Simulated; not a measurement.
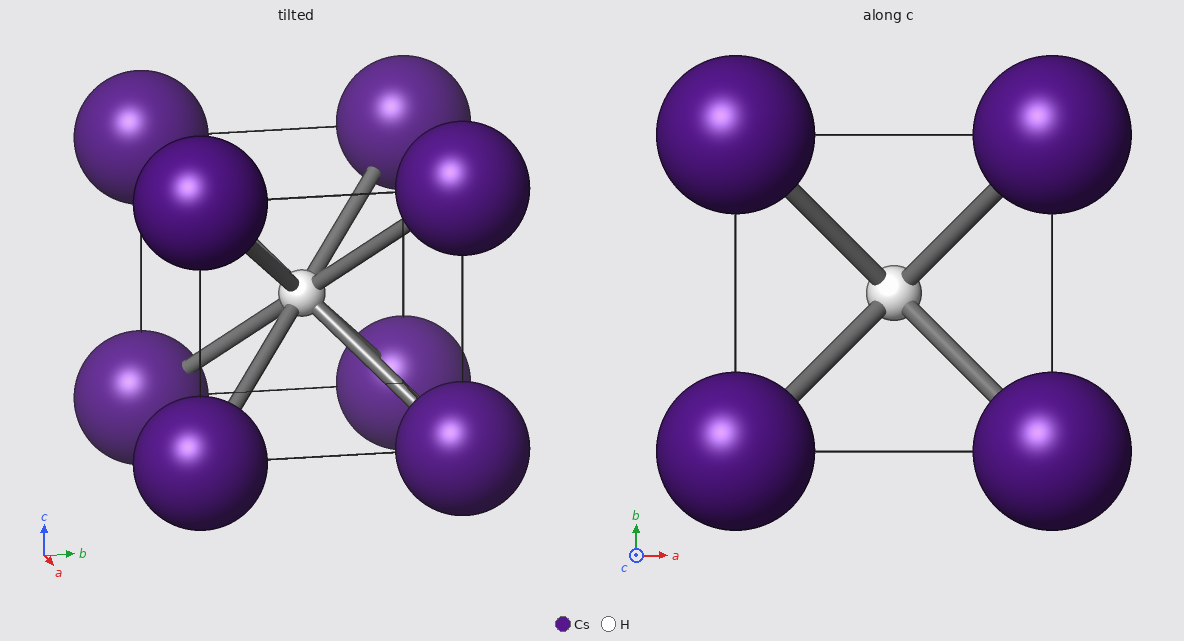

We look at a ball-and-stick model of the crystal slightly off an axis and along the c axis. The wireframe shows the conventional unit cell.

Bonding distances used: Cs–H up to 3.68 Å (cut-off distances).

Question: What ratio of elements does the structure have?

Answer: CsH. The cell holds 1 Cs, 1 H, counting shared atoms by their share.

Question: Lattice type?

Answer: Primitive cubic.

Question: State the space group and its number.

Answer: Pm-3m (No. 221), with Cs on 1a and H on 1b.

Question: Which known structure type is this?

Answer: Caesium chloride (CsCl, B2) type.

Question: What are the neighbours of H?

Answer: Each H has eight Cs in a cubic arrangement.

Question: What is the topology of the bonding, in broad terms?

Answer: The bonds build a three-dimensional framework.

The starting point was a structure listed in the Materials Project. Earlier steps of the study may have refined or changed the cell and positions. It went into a calculation with the program.

At this level of theory the cell isn't at rest (compressed, at 8 GPa), so its distances can differ from those at equilibrium, the more so the softer the solid.

The run behind this (2 atoms in its input, 3 SCF iterations) needed 2.4 s of wall time on one thread (processor not recorded). Launch command: `dft run input.yaml --threads 1 --pin off --max-ram 1331MiB --backend cpu --events-out ev --progress --plain --runs-dir out`. The program was a development build.
